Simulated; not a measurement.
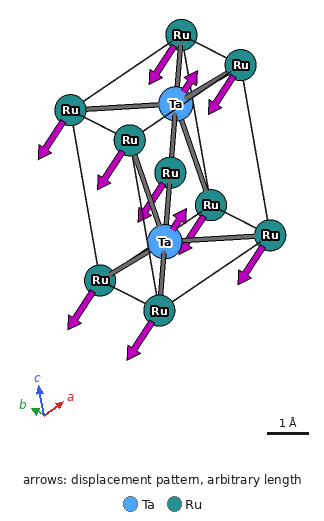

Normal modes of crystalline TaRu, at the zone centre of a doubled cell. The levels lie at 68 (×3), 121 (×3), 142 (×3) cm⁻¹. One mode is drawn. The purple arrows give the relative displacements of the atoms. The picture is a ball-and-stick view of the cell of the calculation, seen slightly off an axis.

The calculation used an electronic-structure code, DFT r2SCAN, scalar-relativistic, plane waves, PAW. (plane-wave cutoff 500 eV; k-point mesh 16 × 16 × 16; occupations gaussian; smearing width 0.15 eV; no spin polarisation)

Q: Which of these frequencies is the drawn mode's?

A: The level at 142 cm⁻¹. This is a triply degenerate mode (one member of the set is drawn), the highest level (the three translations aside). The Ru sublattice moves against the Ta sublattice, along [1 −1 1] of the drawn cell; the kinetic energy is shared as Ru 64 %, Ta 36 %. It repeats in both halves of the doubled cell: it is a zone-centre mode of the crystal.

Timing: the r2SCAN phonon run behind this took 2.9 min of wall time on 2 threads of Arm Neoverse V2, with a peak memory of 1.3 GiB. The host was shared, so the time is rough. The program was a development build.
